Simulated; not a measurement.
# TiSi$_{2}$: 6 runs along one coordinate

System: TiSi$_{2}$ (3 atoms in the cell).
Method: Kohn-Sham DFT of a periodic cell, r2SCAN, built-in PAW, no spin polarisation.

The 6 runs differ only in the geometry, by an even scaling of the cell at fixed fractional positions. The structure derives from a Materials Project entry.

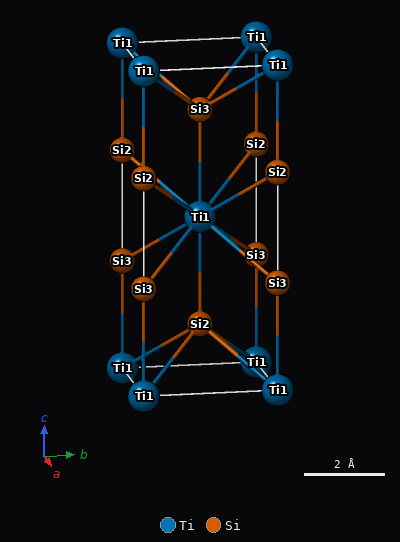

Figure 1. The structure of run 4 (ball-and-stick view of the cell 2 times as large as that of the calculation, set on its symmetry axes, seen slightly off an axis; atoms are numbered from 1 in the order of the input).

### Input of run 4
```yaml
crystal:
  lattice:
    - [-1.4826264035, 1.7234689397, 4.2399784024]
    - [1.4826264035, -1.7234689397, 4.2399784024]
    - [1.4826264035, 1.7234689397, -4.2399784024]
  atoms:
    - { symbol: Ti, position: [0.0, 0.0, 0.0] }
    - { symbol: Si, position: [0.670078, 0.670078, 0.0] }
    - { symbol: Si, position: [0.329922, 0.329922, 0.0] }
hamiltonian:
  xc: r2scan
  pseudopotentials: { kind: paw }
kpoints:
  mp_grid: { grid: [12, 12, 12] }
scf:
  occupations: { method: fermi_dirac, width: 0.05 }
output:
  forces: true
  stress: true
  eigenvalues: true
```

Command:
```bash
dft run input.yaml --threads 2 --pin off --max-ram 5632MiB --backend cpu --events-out ev --progress --plain --runs-dir out
```

Lattice vectors (Å) and fractional positions of run 4:
```
  -1.482626    1.723469    4.239978
   1.482626   -1.723469    4.239978
   1.482626    1.723469   -4.239978
Ti  0.000000  0.000000  0.000000
Si  0.670078  0.670078 -0.000000
Si  0.329922  0.329922  0.000000
```

Run 2 differs from it as follows:
```diff
-    - [-1.4826264035, 1.7234689397, 4.2399784024]
-    - [1.4826264035, -1.7234689397, 4.2399784024]
-    - [1.4826264035, 1.7234689397, -4.2399784024]
+    - [-1.4629866552, 1.7006388484, 4.1838131348]
+    - [1.4629866552, -1.7006388484, 4.1838131348]
+    - [1.4629866552, 1.7006388484, -4.1838131348]
```

### Results, with one run withheld

| run | volume per atom (Å³) | free energy per atom, from the lowest run given (meV) | pressure (GPa) |
| --- | --- | --- | --- |
| 1 | 13.596 | 1.98 | 3.72 |
| 2 | 13.879 | ? | ? |
| 3 | 14.162 | 0.00 | −2.38 |
| 4 | 14.446 | 6.52 | −4.95 |
| 5 | 14.729 | 17.36 | −7.26 |
| 6 | 15.012 | 32.06 | −9.33 |

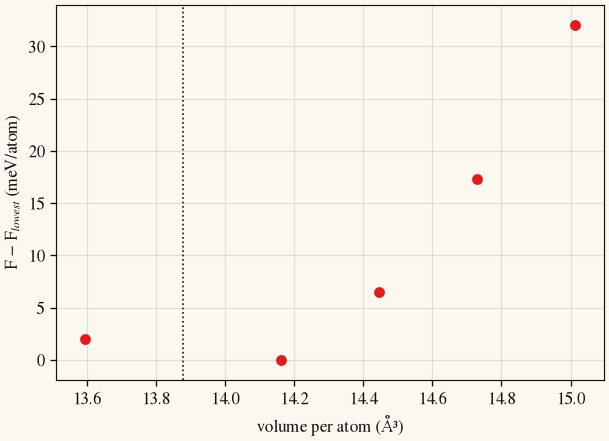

Figure 2. Free energy per atom of the runs given; the dotted line marks run 2.

Fit the runs given and predict run 2.

A cubic polynomial in V^(−2/3) (the Birch–Murnaghan form), fitted to the 5 runs given, misses them by at most 0.01 meV per atom. With x = V^(−2/3) − 0.16915 Å⁻², it reads F = 4.4534 − 3443.2 x + 4.7495e+05 x² + 4.5218e+05 x³ (meV per atom). At run 2 it gives −1.69 meV per atom, and the run itself gives −1.70. The slope of the fit gives a pressure −dF/dV of 0.51 GPa there, and the run prints 0.50 GPa. The fit has its minimum at 13.927 Å³ per atom, where V d²F/dV² gives 146 GPa. Cell shape and fractional positions are held, so this is the stiffness under even scaling; the relaxed bulk modulus wasn't computed.

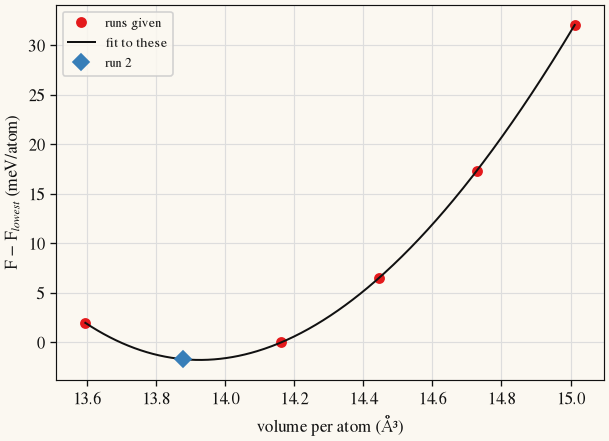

Figure 3. The fit and the withheld run.

### Output, shortened to warnings, some set-up lines, iterations and results (run 2)
```
Basis set: ecut = 500 eV, 1081 PW (Γ), FFT grids on a1+a3, a2+a3, a3, exchange–correlation on 100×96×144 points (64 copies of the dense FFT grid, shifted against one another)
Symmetry: 8 space group operations
k-points: 280 of 1728
Initial density: superposition of atomic densities (neutral atoms: chi_scale 0, normalization atom), corrected by the library's trained network
[...]
SCF iter   1: F=—  HF=-3783.515128 eV  |F-HF|=—  |Δ(HF+E_count)|=         —  Δρ=1.11e-2  dr2=4.38e-2  dr2_τ=2.49e-2  ethr=1.77e-3  ⟨swp⟩=5.3  Hψ=23291  notcnv=0
SCF iter   2: F=—  HF=-3783.565901 eV  |F-HF|=—  |Δ(HF+E_count)|=   5.08e-2  Δρ=4.84e-3  dr2=9.97e-3  dr2_τ=6.04e-4  ethr=2.19e-4  ⟨swp⟩=2.2  Hψ=9797  notcnv=0  defer=7
SCF iter   3: F=—  HF=-3783.565633 eV  |F-HF|=—  |Δ(HF+E_count)|=   2.68e-4  Δρ=2.93e-3  dr2=3.53e-3  dr2_τ=3.80e-5  ethr=4.99e-5  ⟨swp⟩=1.0  Hψ=3913  notcnv=0  defer=7
SCF iter   4: F=—  HF=-3783.565323 eV  |F-HF|=—  |Δ(HF+E_count)|=   3.10e-4  Δρ=2.39e-4  dr2=1.75e-5  dr2_τ=7.43e-7  ethr=1.76e-5  ⟨swp⟩=2.8  Hψ=6303  notcnv=0  defer=7
SCF iter   5: F=—  HF=-3783.565335 eV  |F-HF|=—  |Δ(HF+E_count)|=   1.15e-5  Δρ=3.78e-5  dr2=4.11e-7  dr2_τ=1.99e-8  ethr=8.73e-8  ⟨swp⟩=2.1  Hψ=5903  notcnv=0  defer=7
SCF iter   6: F=-3783.565335 eV  HF=-3783.565335 eV  |F-HF|=2.13e-8  |Δ(HF+E_count)|=   2.77e-7  Δρ=1.03e-5  dr2=3.95e-8  dr2_τ=9.96e-10  ethr=5.00e-10  ⟨swp⟩=5.1  Hψ=17394  …
SCF 1 converged in 6 iterations: F = -3783.565335 eV  dr2 = 3.95e-8
SCF converged after 6 iterations
Free energy (F): -3783.565335 eV
Harris-Foulkes:  -3783.565335 eV  (|F-HF|=2.13e-8)
Internal energy: -3783.555262 eV  (E = F + TS)
E sigma→0 (E₀):  -3783.560298 eV
Entropy (-TS):   -0.010073 eV (-3.358 meV/atom)
Fermi energy:    12.761359 eV
--- Per-component energies (eV) ---
  E_band       = -119.333044
  E_kinetic    = 360.291581
  E_local      = -1009.794917  (includes V_loc(G=0)·N_el)
  E_nonlocal   = 55.286789
  E_hartree    = 442.462184
  E_xc         = -199.653703
  E_vxc        = -238.408285  (∫ρ·V_xc dr)
  E_paw        = -2095.529161  (= ΣΔE_a)
  E_vpaw       = -185.165100  (= ΣTr[D̂ρ^β])
  E_aug_tail   = 0.000093  (compensation charges beyond the density's cutoff)
  E_vtau       = 13.535634  (kinetic-family band-sum trace: ∫τ·v_τ [+ j·A + Jᵃ·Aᵃ] dr)
  E_ewald      = -1336.211806
  E_core_change = -0.406323  (= ΣΔE_core)
  E_smearing   = -0.010073  (= −TS)
  E_closure    = -0.000000  (closes the sum)
  Σ components = -3783.565335   (vs F -3783.565335, Δ=0.00e0)
--- Forces (eV/Å), atoms counted from 1 ---
  atom   1  Ti     0.00000000     0.00000000     0.00000000
  atom   2  Si     0.00000000     0.00000000     0.06363342
  atom   3  Si     0.00000000    -0.00000000    -0.06363342
  max |Σ_I F_I| component: 5.55e-17 eV/Å
--- Stress (GPa, compression-positive) ---
        0.840311       0.000000       0.000000
        0.000000       0.808272      -0.000000
        0.000000      -0.000000      -0.140180
  P = ⅓ Tr σ = 0.5028 GPa (5.028 kbar)
```
